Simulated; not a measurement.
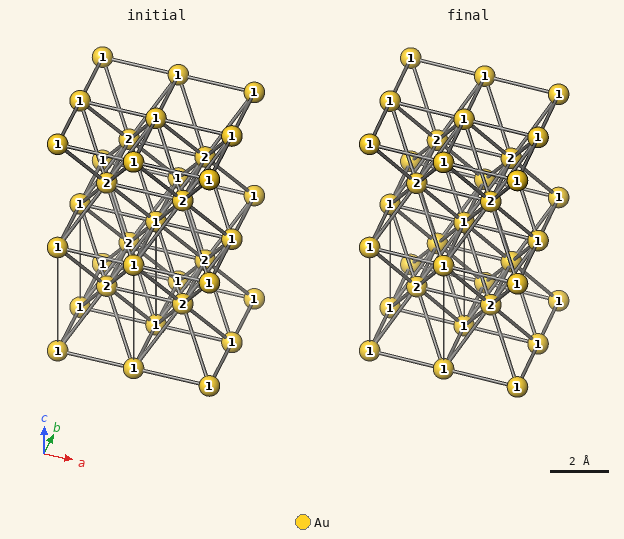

The structure of solid Au (set up in I4/mmm) before (left) and after (right) a relaxation, at one scale.

A ball-and-stick model of the reduced cell, repeated 2 × 2 × 2 with one cell outlined, seen from a free direction. Lengths and directions refer to the drawn axes.

Case: film's bulk on the substrate's plane, third vector and atoms relaxed.

Method: DFT PBEsol, scalar-relativistic, plane waves, PAW.

The input:
```yaml
crystal:
  lattice:
    - [4.3213880278, 0.0, 0.0]
    - [0.0, 4.3213880278, 0.0]
    - [-2.1606940139, 0.0, 1.9078951949]
  atoms:
    - { symbol: Au, position: [0.0, 0.0, 0.0] }
    - { symbol: Au, position: [0.5, 0.5, 0.0] }
basis:
  ecutwfc: 420
kpoints:
  mp_grid: { grid: [8, 8, 18] }
hamiltonian:
  xc: pbesol
scf:
  occupations: { method: gaussian, width: 0.1 }
output:
  forces: true
  stress: true
  eigenvalues: true
relax:
  adjacent_minimum: "off"
  f_tol: 0.01
  max_steps: 50
  cell: { fix: [a, b, gamma], stress_tol: 0.1 }
```

Command:
```bash
dft run input.yaml --threads 4 --pin off --max-ram 8192MiB --backend cpu --events-out ev --progress --plain --runs-dir out
```

Describe what moved and what it gained.

After 3 accepted moves (4 points after the start) the energy has fallen by 13.4 meV per atom. All forces vanish by symmetry, so only the cell relaxes. Pressure: −6.62 GPa at the start and −0.61 GPa at the end. The SCF was repeated once at an unchanged geometry on a basis and grid sized afresh for the cell, which shifted the energy by 0.2 meV per atom at most. The atoms keep their places relative to the cell (all moves are under 0.005 Å). Cell: a 2.882 → 2.831 Å (−1.8 %), b 2.882 → 2.837 Å (−1.6 %), c unchanged at 4.321 Å, γ 97.1° → 99.3°. Volume −3.9 %. Among the contacts that change: Au1–Au1 2.882 → 2.831 Å. The space group, which depends on the tolerance, stays I4/mmm (No. 139). The run took 17 s on 4 threads of Arm Neoverse V2, with other jobs on the host, peak memory 0.52 GiB.
